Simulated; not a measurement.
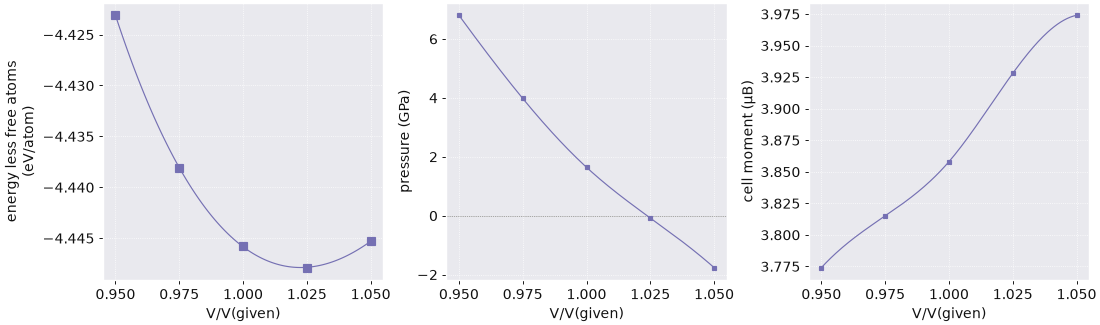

Calculation: periodic Kohn-Sham DFT of a crystal at fixed atoms, scaled to the stated factor times the given cell; pressure positive in compression, energy less spherical unpolarised free atoms. Level: PBE, collinear spin, no spin-orbit coupling. The state reached is ferromagnetic.

| setting | value |
| --- | --- |
| method | all-electron LAPW |
| relativity | scalar |
| k mesh | 10×10×10 |
| occupations | Fermi–Dirac |
| smearing width | 0.05 eV |
| basis error target | 0.5 (meV/atom) |
| nucleus | Gaussian |

Cell as given: a = 3.288 Å, b = 3.288 Å, c = 3.313 Å, α = 90.00°, β = 90.00°, γ = 90.00°; 2 atoms.

Figure. Energy less free atoms, pressure and cell moment against V/V(given) for MnHg, space group P4/mmm (No. 123).

V(given) is 17.91 Å³/atom.

A third-order Birch–Murnaghan fit gives V0 = 18.31 Å³/atom, B0 = 68.3 GPa. The energy less free atoms is −4.4231 eV/atom at V/V(given) 0.950 and −4.4453 eV/atom at 1.050; the lowest computed point is at V/V(given) 1.025 (−4.4479 eV/atom), and no other minimum shows among the points. The pressure falls from 6.802 GPa at V/V(given) 0.950 to −1.765 GPa at 1.050, and changes sign near 1.024. The cell moment rises from 3.774 μB at V/V(given) 0.950 to 3.974 μB at 1.050.

Note: no spin-orbit coupling on heavy atoms; the atomic fractions, and in a volume scan the shape, are frozen while scaling, which makes layered, chain and framework solids too stiff.

Cost: 5 timed runs behind this (inputs of 2 atoms) took 51 to 76 s of wall time each (median 62 s), on one thread (processor not recorded). The program was a development build.
